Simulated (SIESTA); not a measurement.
**A series of single points on ZnCu**

System: ZnCu (Pm-3m, 2 atoms in the cell).
Method: Kohn-Sham DFT of a periodic cell, PBEsol, PseudoDojo 0.4 standard, converted to PSML, no spin polarisation (SIESTA 5.4.2).

The 7 runs differ only in the geometry, by an even scaling of the cell at fixed fractional positions. The structure derives from an entry of the Crystallography Open Database.

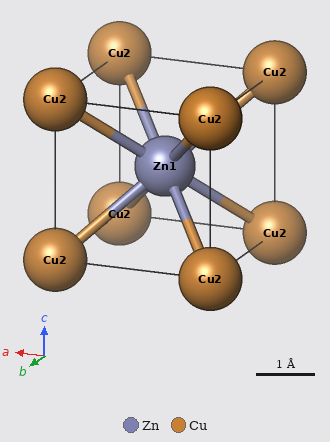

Figure 1. The structure of run 4 (ball-and-stick view of the cell of the calculation, seen at an oblique angle; atoms are numbered from 1 in the order of the input). An atom can appear more than once, as a periodic image.

### Input of run 4
```
SystemName                      ZnCu
SystemLabel                     ZnCu
NumberOfSpecies                 2
NumberOfAtoms                   2
%block ChemicalSpeciesLabel
  1  30 Zn
  2  29 Cu
%endblock ChemicalSpeciesLabel

LatticeConstant                 1.0 Ang
%block LatticeVectors
     2.9450000000     0.0000000000     0.0000000000
     0.0000000000     2.9450000000     0.0000000000
     0.0000000000     0.0000000000     2.9450000000
%endblock LatticeVectors
AtomicCoordinatesFormat         Fractional
%block AtomicCoordinatesAndAtomicSpecies
     0.5000000000     0.5000000000     0.5000000000  1  Zn
     0.0000000000     0.0000000000     0.0000000000  2  Cu
%endblock AtomicCoordinatesAndAtomicSpecies

%block kgrid.MonkhorstPack
    9   0   0  0.0
    0   9   0  0.0
    0   0   9  0.0
%endblock kgrid.MonkhorstPack
XC.Functional                   GGA
XC.Authors                      PBEsol
PAO.BasisSize                   DZP
PAO.EnergyShift                 0.003 Ry
Mesh.Cutoff                     800 Ry
OccupationFunction              FD
ElectronicTemperature           0.05 eV
MaxSCFIterations                120
SCF.MustConverge                false
SCF.Mixer.Method                Pulay
SCF.Mixer.Weight                0.25
SCF.Mixer.History               8
SCF.DM.Tolerance                5.0e-05
SCF.H.Tolerance                 1.0e-03 eV
WriteForces                     true
Charge.Mulliken                 end
%block PAO.Basis
  Zn 5
  n=3 0 2
    2.276 0.000
  n=4 0 2
    6.317 0.000
  n=3 1 2
    2.537 0.000
  n=4 1 1
    6.317
  n=3 2 2
    4.164 0.000
  Cu 5
  n=3 0 2
    2.374 0.000
  n=4 0 2
    7.224 0.000
  n=3 1 2
    2.662 0.000
  n=4 1 1
    7.224
  n=3 2 2
    4.908 0.000
%endblock PAO.Basis
```

Command:
```bash
siesta < ZnCu.fdf > ZnCu.out 2>&1
```

Run 3 differs from it as follows:
```diff
-     2.9450000000     0.0000000000     0.0000000000
-     0.0000000000     2.9450000000     0.0000000000
-     0.0000000000     0.0000000000     2.9450000000
+     2.9252343038     0.0000000000     0.0000000000
+     0.0000000000     2.9252343038     0.0000000000
+     0.0000000000     0.0000000000     2.9252343038
```

### Results, with one run withheld

```csv
run,volume per atom (Å³),"free energy per atom, from the lowest run given (meV)",pressure (GPa)
1,12.005,0.42,2.02
2,12.260,0.00,−1.67
3,12.516,?,?
4,12.771,14.20,−6.62
5,13.026,26.17,−8.48
6,13.282,41.75,−11.04
7,13.537,60.73,−12.55
```

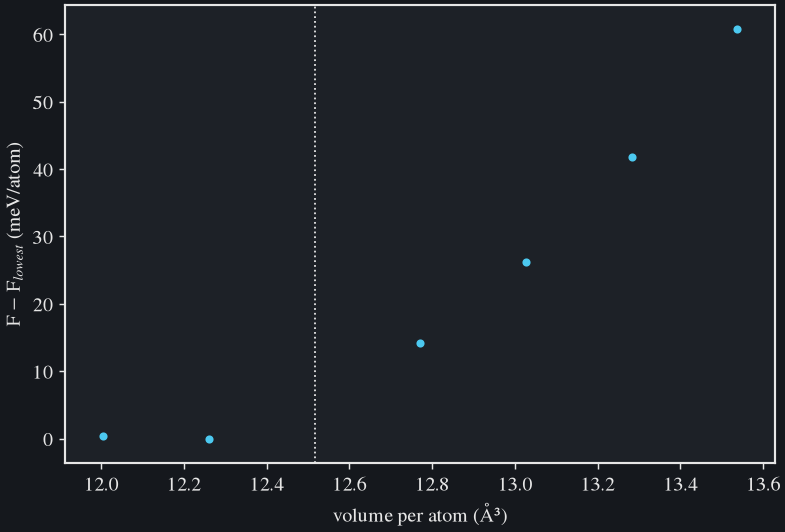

Figure 2. Free energy per atom of the runs given; the dotted line marks run 3.

What should run 3 give?

A cubic polynomial in V^(−2/3) (the Birch–Murnaghan form), fitted to the 6 runs given, misses them by at most 0.40 meV per atom. With x = V^(−2/3) − 0.18280 Å⁻², it reads F = 14.818 − 4551.2 x + 3.3679e+05 x² + 7.8142e+05 x³ (meV per atom). At run 3 it gives 4.99 meV per atom, and the run itself gives 5.13. The slope of the fit gives a pressure −dF/dV of −4.29 GPa there, and the run prints −4.51 GPa. The two needn't agree exactly: the fit is approximate, and the printed stress carries an error of its own. The fit has its minimum at 12.131 Å³ per atom, where V d²F/dV² gives 148 GPa: the bulk modulus at this level, since symmetry fixes the shape and the positions.

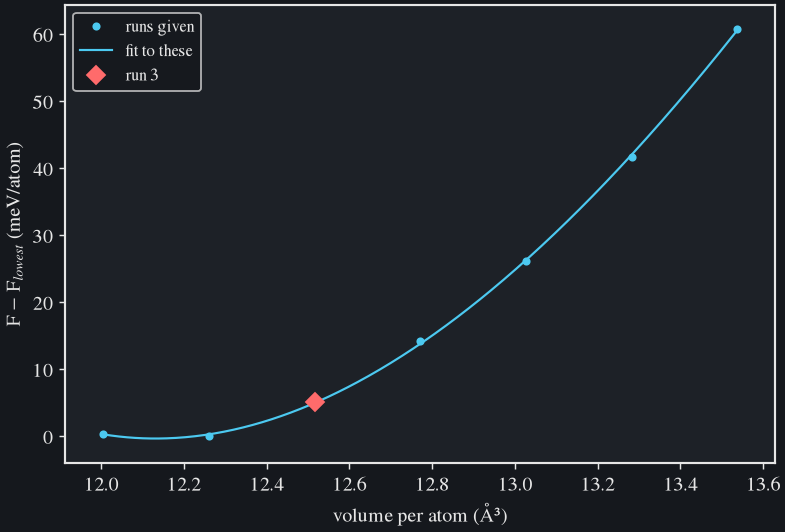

Figure 3. The fit and the withheld run.

### Some lines of the output (run 3)
```
[...]
outcell: Cell volume (Ang**3)        :     25.0312
stepf: Fermi-Dirac step function
siesta: Etot    =    -10828.965547
siesta: FreeEng =    -10828.974983
        iscf     Eharris(eV)        E_KS(eV)     FreeEng(eV)     dDmax    Ef(eV) dHmax(eV)
siesta: E_KS(eV) =           -10839.5264
siesta: E_KS - E_eggbox =    -10839.5264
siesta: Etot    =    -10839.526377
siesta: FreeEng =    -10839.530732
siesta:         Fermi =      -1.143580
siesta: Cell volume =         25.031217 Ang**3
    Orbital volume contribution        =           1.345355 eV
```

Notes: Points of doubt noted for this run: mulliken charges of long orbitals; valence orbitals made in semicore potential. With a small basis of atomic orbitals these values can differ much from converged plane-wave results.

Time and hardware: 7 timed runs behind this (PBEsol single point; inputs of 2 atoms) took 38 to 40 s of wall time each (median 39 s), on one thread of Intel Xeon Platinum 8488C (Sapphire Rapids). The hosts were shared with other jobs.
